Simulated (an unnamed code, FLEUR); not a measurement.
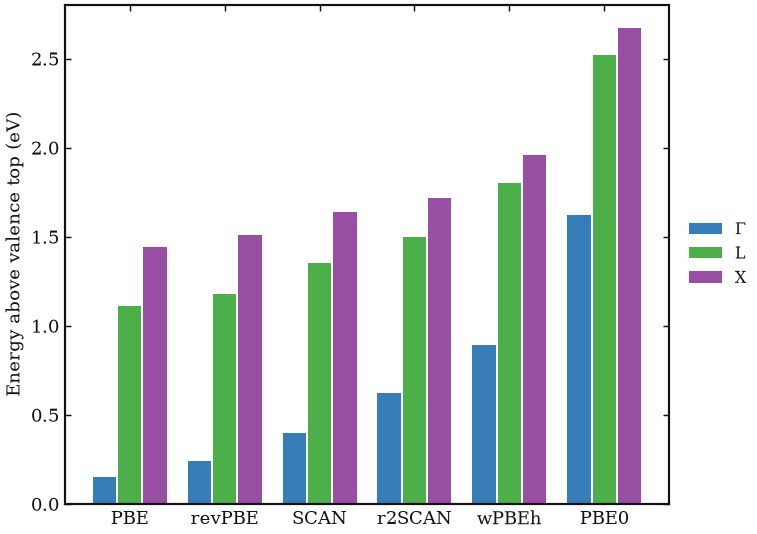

Lowest conduction level at each named k point, counted from the valence-band top at Γ, by several methods on one cell of zincblende InAs, space group F-43m, 2 atoms in the primitive cell, volume scaled by a factor 0.94; cubic a = 5.913 Å. All runs are without spin-orbit coupling and carry no moments. The cell is at 9 GPa in PBE.

Does PBE0 shift these levels rigidly from PBE?

The shifts are +1.47 eV at Γ, +1.41 eV at L and +1.23 eV at X, and at points that aren't plotted +1.40 eV (W): over the named points that both runs hold, a spread of 0.24 eV on a mean of 1.38 eV, so one shift describes them only roughly.

How do the methods rank at Γ?

From low to high: PBE 0.15, revPBE 0.24, SCAN 0.40, r2SCAN 0.62, wPBEh 0.89, PBE0 1.62 eV.

Do the methods agree on which of these conduction levels is lowest?

Yes: all put it at Γ.

```csv
method,program,Γ (eV),L (eV),X (eV)
PBE,unnamed code,0.15,1.11,1.44
revPBE,unnamed code,0.24,1.18,1.51
SCAN,FLEUR,0.40,1.35,1.64
r2SCAN,unnamed code,0.62,1.50,1.72
wPBEh,unnamed code,0.89,1.80,1.96
PBE0,unnamed code,1.62,2.52,2.67
```

Settings. PBE: unnamed-code PAW, 8×8×8 k mesh, 420 eV cutoff, Fermi-Dirac smearing of 0.05 eV (unnamed code). revPBE: revPBE with D3(BJ) dispersion, unnamed-code PAW, 8×8×8 k mesh, 420 eV cutoff, Fermi-Dirac smearing of 0.05 eV (unnamed code). SCAN: all-electron, 8×8×8 k mesh, Fermi-Dirac smearing of 0.05 eV (FLEUR). r2SCAN: unnamed-code PAW, 8×8×8 k mesh, 500 eV cutoff, Fermi-Dirac smearing of 0.05 eV (unnamed code). wPBEh: unnamed-code PAW, 4×4×4 k mesh, 420 eV cutoff, Fermi-Dirac smearing of 0.05 eV (unnamed code). PBE0: unnamed-code PAW, 4×4×4 k mesh, 420 eV cutoff, Fermi-Dirac smearing of 0.05 eV (unnamed code).

These are six of the 21 methods that were run on this cell. The runs come from different programs and meshes, which adds differences of its own. Spin-orbit coupling is left out, which matters for In and As. LDA, GGA and most meta-GGA functionals understate gaps. revPBE, r2SCAN, wPBEh and PBE0: the PAW data sets were made with another functional. SCAN: the meta-GGA is that of a development version, with a GGA for the radial functions and cores and without core tails. wPBEh: the k mesh is coarse, so the values aren't converged. PBE0: the k mesh is coarse, so the values aren't converged, least of all with exact exchange.

Wall time of the runs with 2 atoms in the input: PBE single point in the unnamed code, 2.2 s on one thread; r2SCAN single point in the unnamed code, 6.4 s on one thread; PBE0 single point in the unnamed code, 7.5 s on 2 threads; revPBE+D3(BJ) single point in the unnamed code, 7.8 s on one thread; wPBEh single point in the unnamed code, 9.7 s on 2 threads. They ran on various AMD EPYC, Arm Neoverse and Intel Xeon processors. The times give a sense of scale, and aren't a controlled comparison. The hosts were shared, so the times are rough. The unnamed code was a development build.
